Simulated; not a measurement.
# Two runs on Ta

System: Ta (P6₃/mmc, 2 atoms in the cell).
Method of the first run: DFT PBE, scalar-relativistic, plane waves, PAW, no spin polarisation.

The structure derives from a Materials Project entry. Text and figures count atoms from 1; the logs count them from 0 in places.

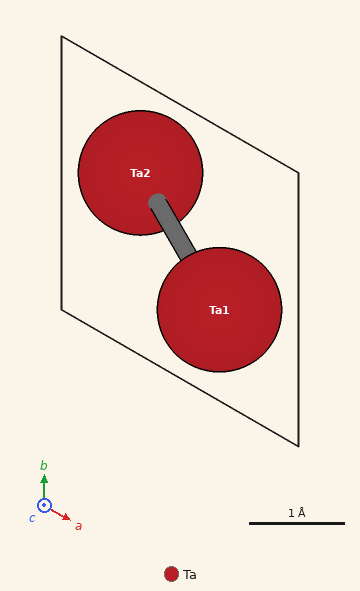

The structure (ball-and-stick view of the cell of the calculation, along the c axis; atoms are numbered from 1 in the order of the input). Near neighbours in the crystal (not all of them lie inside the picture): Ta has 12 Ta at 2.88 to 3.09 Å.

### The input, the first run
```yaml
crystal:
  lattice:
    - [2.880910576, 0.0, 0.0]
    - [-1.440455288, 2.4949417448, 0.0]
    - [0.0, 0.0, 5.2091024115]
  atoms:
    - { symbol: Ta, position: [0.66666667, 0.33333333, 0.75] }
    - { symbol: Ta, position: [0.33333333, 0.66666667, 0.25] }
basis:
  ecutwfc: 420
kpoints:
  mp_grid: { grid: [15, 15, 8] }
hamiltonian:
  xc: pbe
scf:
  occupations: { method: gaussian, width: 0.1 }
output:
  forces: true
  stress: true
  eigenvalues: true
  populations: true
```

Command:
```bash
dft run input.yaml --threads 1 --pin off --max-ram 1331MiB --backend cpu --events-out ev --progress --plain --runs-dir out
```

Hardware: 1 thread of an Arm (aarch64) CPU, shared host.

### Output, shortened to warnings, some set-up lines, iterations and results (the first run)
```
Basis set: ecut = 420 eV, 725 PW (Γ), exchange–correlation on 40×40×72 points (8 copies of the dense FFT grid, shifted against one another)
Symmetry: 24 space group operations
k-points: 135 of 1800
Initial density: superposition of atomic densities (neutral atoms: chi_scale 0, normalization atom), corrected by the library's trained network
[...]
SCF iter   1: F=—  HF=-19863.946159 eV  |F-HF|=—  |Δ(HF+E_count)|=         —  Δρ=5.69e-3  dr2=9.26e-3  ethr=1.77e-3  ⟨swp⟩=5.2  Hψ=10299  notcnv=0
SCF iter   2: F=—  HF=-19863.944703 eV  |F-HF|=—  |Δ(HF+E_count)|=   1.46e-3  Δρ=3.54e-3  dr2=4.12e-3  ethr=3.56e-5  ⟨swp⟩=1.4  Hψ=3515  notcnv=0
SCF iter   3: F=—  HF=-19863.943708 eV  |F-HF|=—  |Δ(HF+E_count)|=   9.95e-4  Δρ=4.64e-4  dr2=3.77e-5  ethr=1.58e-5  ⟨swp⟩=2.0  Hψ=2955  notcnv=0
SCF iter   4: F=—  HF=-19863.943725 eV  |F-HF|=—  |Δ(HF+E_count)|=   1.73e-5  Δρ=1.23e-4  dr2=2.89e-6  ethr=1.45e-7  ⟨swp⟩=2.8  Hψ=4398  notcnv=0
SCF iter   5: F=-19863.943726 eV  HF=-19863.943726 eV  |F-HF|=1.02e-8  |Δ(HF+E_count)|=   3.47e-7  Δρ=1.97e-5  dr2=6.09e-8  ethr=1.11e-8  ⟨swp⟩=1.0  Hψ=2286  notcnv=0
SCF iter   6: F=-19863.943726 eV  HF=-19863.943726 eV  |F-HF|=7.75e-10  |Δ(HF+E_count)|=   1.82e-8  Δρ=4.24e-6  dr2=3.00e-9  ethr=2.34e-10  ⟨swp⟩=2.8  Hψ=7807  notcnv=0
SCF 1 converged in 6 iterations: F = -19863.943726 eV  dr2 = 3.00e-9
SCF converged after 6 iterations
Free energy (F): -19863.943726 eV
Harris-Foulkes:  -19863.943726 eV  (|F-HF|=7.75e-10)
Internal energy: -19863.932334 eV  (E = F + TS)
E sigma→0 (E₀):  -19863.938030 eV
Entropy (-TS):   -0.011391 eV (-5.696 meV/atom)
Fermi energy:    18.250342 eV
--- Per-component energies (eV) ---
  E_band       = -227.148325
  E_kinetic    = 730.596403
  E_local      = -1149.370333  (includes V_loc(G=0)·N_el)
  E_nonlocal   = 29.403028
  E_hartree    = 397.474137
  E_xc         = -436.272325
  E_vxc        = -407.235812  (∫ρ·V_xc dr)
  E_paw        = -16792.978434  (= ΣΔE_a)
  E_vpaw       = -225.489139  (= ΣTr[D̂ρ^β])
  E_aug_tail   = 0.000310  (compensation charges beyond the density's cutoff)
  E_ewald      = -2642.785121
  E_smearing   = -0.011391  (= −TS)
  E_closure    = -0.000000  (closes the sum)
  Σ components = -19863.943726   (vs F -19863.943726, Δ=0.00e0)
--- Forces (eV/Å), atoms counted from 1 ---
  atom   1  Ta     0.00000000     0.00000000     0.00000000
  atom   2  Ta     0.00000000    -0.00000000     0.00000000
  max |Σ_I F_I| component: 1.73e-18 eV/Å
--- Stress (GPa, compression-positive) ---
        1.776749       0.000000       0.000000
        0.000000       1.776749       0.000000
        0.000000       0.000000      -2.587307
  P = ⅓ Tr σ = 0.3221 GPa (3.221 kbar)
--- Löwdin populations: 2 sites ---
  site symbol       q [e]
     0     Ta     12.9045
     1     Ta     12.9045
  spilling = 0.007345 (of n_electrons = 26.000000)
```

For the second run the input was changed thus:
```diff
-  mp_grid: { grid: [15, 15, 8] }
+  mp_grid: { grid: [15, 14, 9] }
+  max_iter: 60
-  populations: true
```

How does the second run compare with the first run?

The free energy of the second run is 0.8 meV per atom higher, which comes mainly from the change of mesh; a solver setting shouldn't move a converged energy. The number of SCF iterations is the same. The irreducible k-points go from 135 to 530.

### Output, shortened to warnings, some set-up lines, iterations and results (the second run)
```
Warning: crystal.symmetry: narrowed to the stabiliser of the k-point mesh — unitary ops 24 → 4; excluded 20 operations that carry a point of the 15×14×9 mesh (shift [0, 0, 0]) off the mesh (the run samples exactly the mesh kpoints.mp_grid names, as under crystal.symmetry.detect: false, and its converged state has the mesh's symmetry, not the crystal's; ε∞, the Born charges and the force constants …
Basis set: ecut = 420 eV, 725 PW (Γ), exchange–correlation on 40×40×72 points (8 copies of the dense FFT grid, shifted against one another)
Symmetry: 4 space group operations
k-points: 530 of 1890
Initial density: superposition of atomic densities (neutral atoms: chi_scale 0, normalization atom), corrected by the library's trained network
[...]
SCF iter   1: F=—  HF=-19863.944670 eV  |F-HF|=—  |Δ(HF+E_count)|=         —  Δρ=5.90e-3  dr2=1.01e-2  ethr=1.77e-3  ⟨swp⟩=5.2  Hψ=40089  notcnv=0
SCF iter   2: F=—  HF=-19863.943179 eV  |F-HF|=—  |Δ(HF+E_count)|=   1.49e-3  Δρ=3.67e-3  dr2=4.48e-3  ethr=3.88e-5  ⟨swp⟩=1.4  Hψ=13924  notcnv=0
SCF iter   3: F=—  HF=-19863.942074 eV  |F-HF|=—  |Δ(HF+E_count)|=   1.11e-3  Δρ=4.76e-4  dr2=3.87e-5  ethr=1.72e-5  ⟨swp⟩=2.0  Hψ=11632  notcnv=0
SCF iter   4: F=—  HF=-19863.942091 eV  |F-HF|=—  |Δ(HF+E_count)|=   1.67e-5  Δρ=1.23e-4  dr2=3.10e-6  ethr=1.49e-7  ⟨swp⟩=2.8  Hψ=17234  notcnv=0
SCF iter   5: F=-19863.942091 eV  HF=-19863.942091 eV  |F-HF|=3.79e-9  |Δ(HF+E_count)|=   2.63e-7  Δρ=2.08e-5  dr2=7.20e-8  ethr=1.19e-8  ⟨swp⟩=1.0  Hψ=9036  notcnv=0
SCF iter   6: F=-19863.942091 eV  HF=-19863.942091 eV  |F-HF|=1.14e-9  |Δ(HF+E_count)|=   1.31e-8  Δρ=4.69e-6  dr2=3.79e-9  ethr=2.77e-10  ⟨swp⟩=2.6  Hψ=30297  notcnv=0
SCF 1 converged in 6 iterations: F = -19863.942091 eV  dr2 = 3.79e-9
SCF converged after 6 iterations
Free energy (F): -19863.942091 eV
Harris-Foulkes:  -19863.942091 eV  (|F-HF|=1.14e-9)
Internal energy: -19863.930367 eV  (E = F + TS)
E sigma→0 (E₀):  -19863.936229 eV
Entropy (-TS):   -0.011724 eV (-5.862 meV/atom)
Fermi energy:    18.250257 eV
--- Per-component energies (eV) ---
  E_band       = -227.123669
  E_kinetic    = 730.614786
  E_local      = -1149.399833  (includes V_loc(G=0)·N_el)
  E_nonlocal   = 29.398596
  E_hartree    = 397.498197
  E_xc         = -436.277668
  E_vxc        = -407.242226  (∫ρ·V_xc dr)
  E_paw        = -16792.979632  (= ΣΔE_a)
  E_vpaw       = -225.490406  (= ΣTr[D̂ρ^β])
  E_aug_tail   = 0.000310  (compensation charges beyond the density's cutoff)
  E_ewald      = -2642.785121
  E_smearing   = -0.011724  (= −TS)
  E_closure    = 0.000000  (closes the sum)
  Σ components = -19863.942091   (vs F -19863.942091, Δ=0.00e0)
--- Forces (eV/Å), atoms counted from 1 ---
  atom   1  Ta     0.00055061    -0.00093500     0.00000000
  atom   2  Ta    -0.00055061     0.00093500     0.00000000
  max |Σ_I F_I| component: 0.00e0 eV/Å
--- Stress (GPa, compression-positive) ---
        1.656698      -0.020083       0.000000
       -0.020083       2.066225       0.000000
        0.000000       0.000000      -2.510079
  P = ⅓ Tr σ = 0.4043 GPa (4.043 kbar)
```

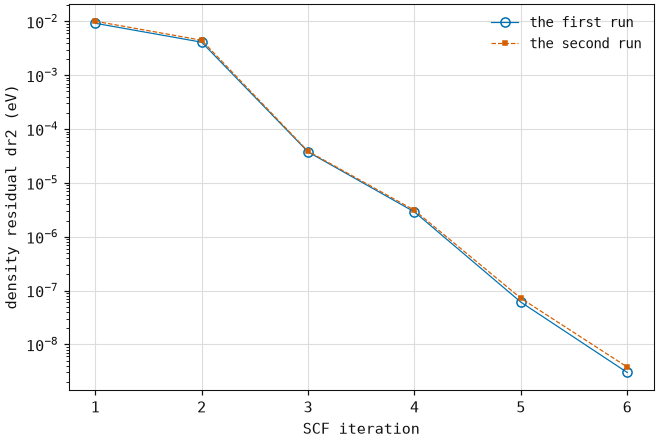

Convergence of the two runs: density residual dr2 against the SCF iteration. The first run takes 6 iterations in all, and the second run takes 6.

### The two runs side by side

| quantity | the first run | the second run |
| --- | --- | --- |
| outcome | converged | converged |
| free energy per atom (eV) | −9931.9719 | −9931.9710 |
| energy per atom, smearing taken to zero (eV) | −9931.9690 | −9931.9681 |
| gap on the mesh (eV) | 0.00 | 0.00 |
| pressure (GPa) | 0.32 | 0.40 |
| largest force (eV/Å) | 0.000 | 0.001 |
| SCF iterations | 6 | 6 |
| irreducible k-points | 135 | 530 |
| plane waves at Γ | 725 | 725 |
| wall time (shared host) | 4.4 s | 13 s |

For the first run: Spin–orbit coupling is left out, which matters for Ta. For the second run: The input was spoiled on purpose: a mesh that breaks the symmetry (`kpoints.mp_grid.grid`). It hardly changed the energy here: the run converged to that of the sound run within 1 meV per atom. Warnings: the k-point mesh lowers the symmetry that the run can use.
